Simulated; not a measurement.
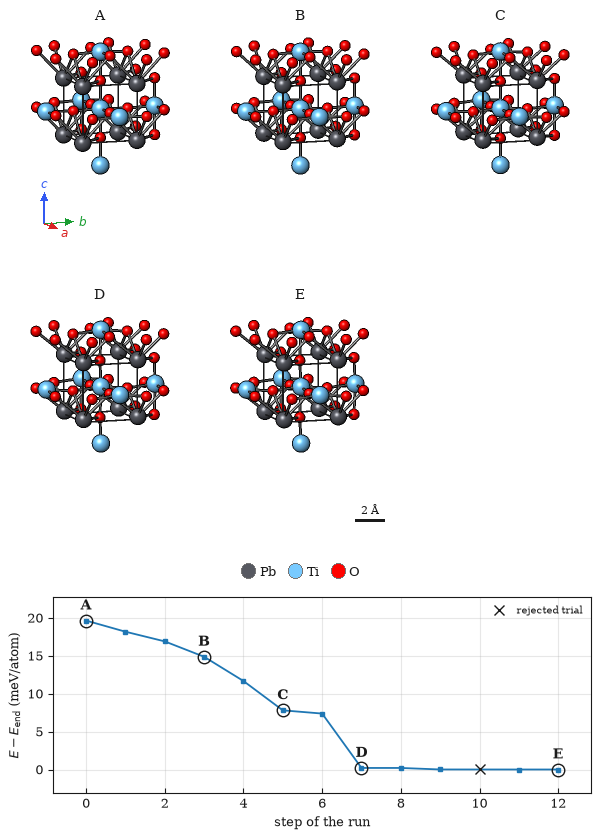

Frames of a relaxation of solid TiPbO3 (set up in P1), marked on the history of the run. The picture is a ball-and-stick view of the cell of the calculation, reduced to other axes, seen slightly off an axis. Lengths and directions refer to the drawn axes.

The run lets the atoms move in a fixed cell, from this start: atoms moved at random by about 0.05 A.

The calculation used an electronic-structure code, Kohn-Sham DFT of a periodic cell, PBE with D3(BJ)-ATM, spin-orbit coupling, built-in PAW.

The input:
```yaml
crystal:
  lattice:
    - [3.969049, 0.0, 0.0]
    - [0.0, 3.969049, 0.0]
    - [0.0, 0.0, 3.969049]
  atoms:
    - { symbol: Pb, position_ang: [-0.036296953, -0.000639017, 0.000928757] }
    - { symbol: Ti, position_ang: [1.974177189, 2.028739706, 1.990251838] }
    - { symbol: O, position_ang: [-0.022643425, 2.033458905, 1.985719184] }
    - { symbol: O, position_ang: [2.006354269, 1.965119819, 0.007795212] }
    - { symbol: O, position_ang: [1.990628897, 0.005874193, 1.999035343] }
hamiltonian:
  xc: pbe
  pseudopotentials: { kind: paw_fr }
  dispersion: d3bjatm
magnetization:
  noncollinear: true
  spin_orbit: true
kpoints:
  mp_grid: { grid: [5, 5, 5] }
scf:
  occupations: { method: methfessel_paxton, width: 0.15 }
  lower_state_search: standard
output:
  forces: true
  stress: true
  write_density: true
  write_potential: true
  elf: true
  volumetric_format: npy
relax:
  f_tol: 0.01
  max_steps: 40
```

Launched with:
```bash
dft run input.yaml --threads 2 --pin off --max-ram 5120MiB --backend cpu --events-out ev --progress --plain --runs-dir out
```

### Describe the path.

The atom that moves furthest is the Pb atom (0.23 Å roughly along [−1 1 1]). By element the largest moves are Pb 0.23 Å, O 0.16 Å, Ti 0.11 Å. The lattice vectors keep their values. Some distances before and after: O–Pb 2.842 → 2.506 Å, O–Pb 2.767 → 2.507 Å, O–Ti 1.972 → 2.124 Å, O–Ti 1.997 → 1.868 Å. Among the angles between lasting bonds that change: O–Ti–O 179.6° → 167.5°, Ti–O–Ti 179.6° → 167.5°, O–Ti–O 178.9° → 167.5°. The space group (tolerance 0.01 Å) goes from P1 (No. 1) to R3m (No. 160). After 11 accepted moves (12 points after the start) the energy has fallen by 19.6 meV per atom. Largest force component: 0.3 eV/Å at the start, 0.0048 eV/Å at the end. The line search rejected the trial step at point 10 of the run, counted from 0. The forces were under the threshold at step 9 (counted from 0), but the run went on from there. The run took 7.5 min on 2 threads of Arm Neoverse V1, with other jobs on the host, peak memory 0.82 GiB. From step 0 to 3: the Pb atom moves most (0.12 Å), energy −4.8 meV per atom. From step 3 to 5: the Pb atom moves most (0.10 Å), energy −7.1 meV per atom. From step 5 to 7: the Pb atom moves most (0.14 Å), energy −7.6 meV per atom. From step 7 to 12: the Pb atom moves most (0.05 Å), energy −0.2 meV per atom.
